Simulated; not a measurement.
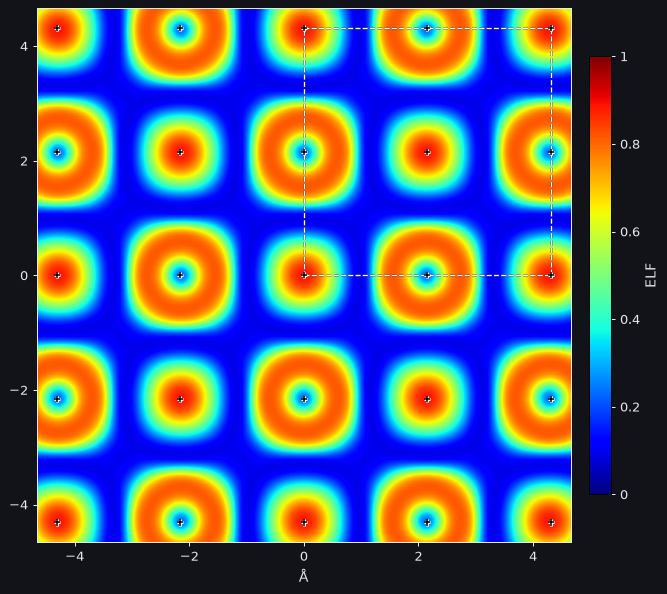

The ELF on a plane through atoms (crosses mark nuclei in the plane).

The calculation used an electronic-structure code, Kohn-Sham DFT of a periodic cell, PBE, built-in PAW.

Candidates:
A. Sc, a = 3.86 Å, b = 3.86 Å, c = 3.46 Å, α = 90.00°, β = 90.00°, γ = 90.00°. Space group I4/mmm; a cell that goes back to a database of computed crystals (as listed there, or changed since), not necessarily the ambient phase.
B. Co, a = 3.54 Å, b = 3.54 Å, c = 3.54 Å, α = 90.00°, β = 90.00°, γ = 90.00°. Space group Fm-3m; a cell that goes back to a database of computed crystals (as listed there, or changed since), not necessarily the ambient phase; computed pressure about −3 GPa in this cell; spin-polarised.
C. FeO, a = 4.31 Å, b = 4.31 Å, c = 4.31 Å, α = 90.00°, β = 90.00°, γ = 90.00°. Space group Fm-3m; spin-polarised.

Which candidate gave the map?

Candidate C: FeO on the (010) plane of the conventional cell, which holds Fe and O. Fe–O (2.16 Å): the ELF peaks at about 0.80 in the valence shell of O, 0.6 Å from its nucleus, and is about 0.15 at the midpoint (no localised pair shows between them).

Run times: 3 timed runs behind this (PBE single point) took 1.9 to 4.4 s of wall time each, on one thread of Intel Xeon Platinum 8488C (Sapphire Rapids) or Intel Xeon at 2.3 GHz. The hosts were shared, so the times are rough. The program was a development build.
